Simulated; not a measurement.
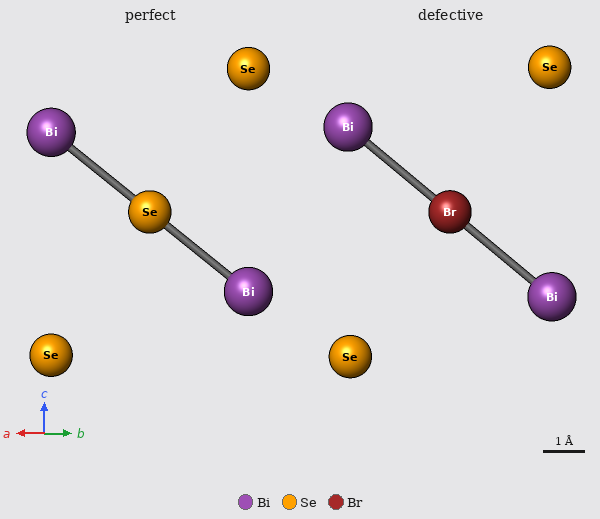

Left: perfect Bi₂Se₃. Right: the same region with one point defect, after relaxing the atoms in a supercell of 35 sites. A ball-and-stick model of the atoms within 4.6 Å of one point, in a slice 3.4 Å thick across the line of sight, seen along [110].

All numbers below come from an electronic-structure code, DFT PBE, scalar-relativistic, plane waves, PAW. (plane-wave cutoff 420 eV; k-point mesh 2 × 2 × 2; occupations gaussian; smearing width 0.01 eV; collinear spin) The cell is small and the k-mesh coarse, so the numbers are rough. The axes drawn are those of the host's conventional cell.

### What kind of defect was made?

A selenium atom is replaced by bromine.

The charge state of the cell is 0.

### How does the lattice respond?

In the host the Se atom has 6 Bi at 3.11 Å; the Br atom ends with 6 Bi at 3.25 Å. Of the host's atoms, a bismuth atom moves furthest from its site, by 0.15 Å.

Limits of the set-up: layers or molecules are held without a dispersion correction, so any spacing between them is unreliable.

Wall times with 35 atoms in the input, where recorded: PBE single point, 75 s on 4 threads of AMD EPYC (Zen 3); PBE relaxation, 25 min on 4 threads of Intel Xeon at 2.5 GHz (Skylake/Cascade Lake). This isn't a like-for-like benchmark. The machines were shared, so the times are rough. The program was a development build.
